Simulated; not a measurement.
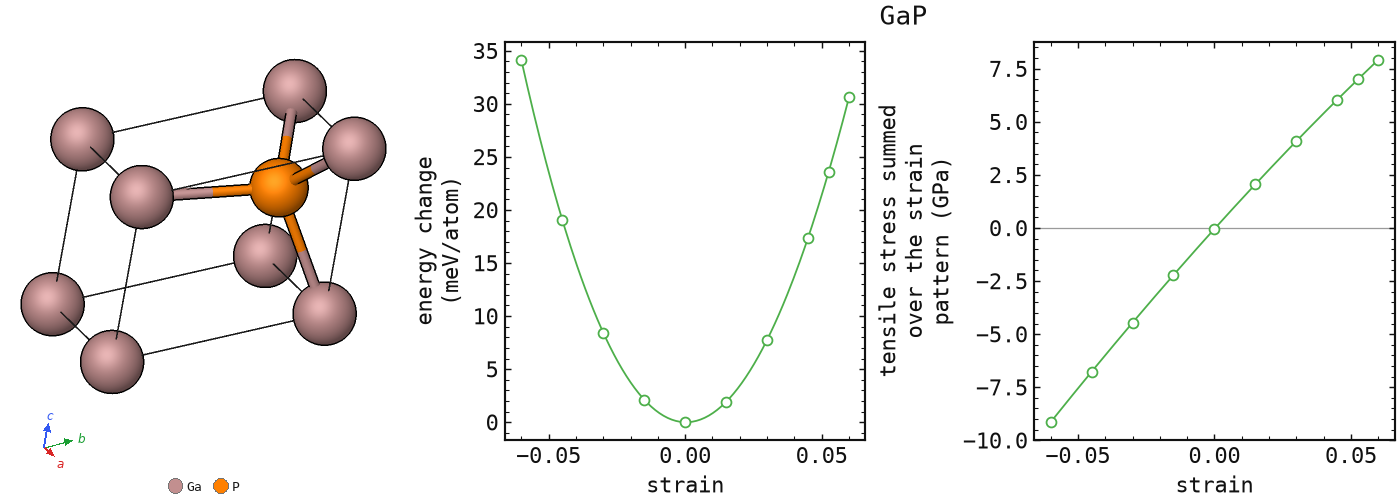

Energy change and tensile stress summed over the strain pattern against strain for GaP, space group F-43m (No. 216). The cell is drawn beside the plot.

The energy rises on both sides of the starting structure, which is therefore the lowest of these points. The energy change is 34.16 meV/atom at strain −0.0600 and 30.62 meV/atom at 0.0600; the lowest computed point is at strain 0.0000 (0.00 meV/atom), and no other minimum shows. The tensile stress summed over the strain pattern rises from −9.1 GPa at strain −0.0600 to 7.9 GPa at 0.0600, and changes sign near 0.000. The slope of stress against strain at the start, which at zero pressure is the clamped-ion constant C22, is 143 GPa.

Computed with an electronic-structure code: homogeneous strain of a crystal along one Voigt pattern with engineering shear, fractional coordinates fixed, by plane-wave density functional theory with PAW datasets, free energies less that of the undisturbed cell; scalar-relativistic. Level: r2SCAN, no spin polarisation.

- wave cutoff: 500 eV
- k mesh: 8×8×8
- occupations: Gaussian
- smearing width: 0.05 eV
- k shift: (0, 0, 0) (mesh steps)
- start: as given
- strain pattern: (0, 1, 0, 0, 0, 0) (xx yy zz yz xz xy with engineering shear)

The given structure:
```xyz
2
Lattice="0.0000 2.7252 2.7252 2.7252 0.0000 2.7252 2.7252 2.7252 0.0000" Properties=species:S:1:pos:R:3 pbc="T T T"
Ga    0.0000    0.0000    0.0000
P     4.0879    4.0879    4.0879
```

Caveats: reference crystal is not relaxed.

Run times: 10 of the runs behind this (r2SCAN single point; inputs of 2 atoms) needed 6.7 to 12 s of wall time each (median 9.6 s), on one thread of AMD EPYC (Zen 3). Launch command: `dft run input.yaml --threads 1 --pin off --max-ram 2560MiB --backend cpu --events-out ev --progress --plain --runs-dir out`. The hosts were shared, and the program was a development build.
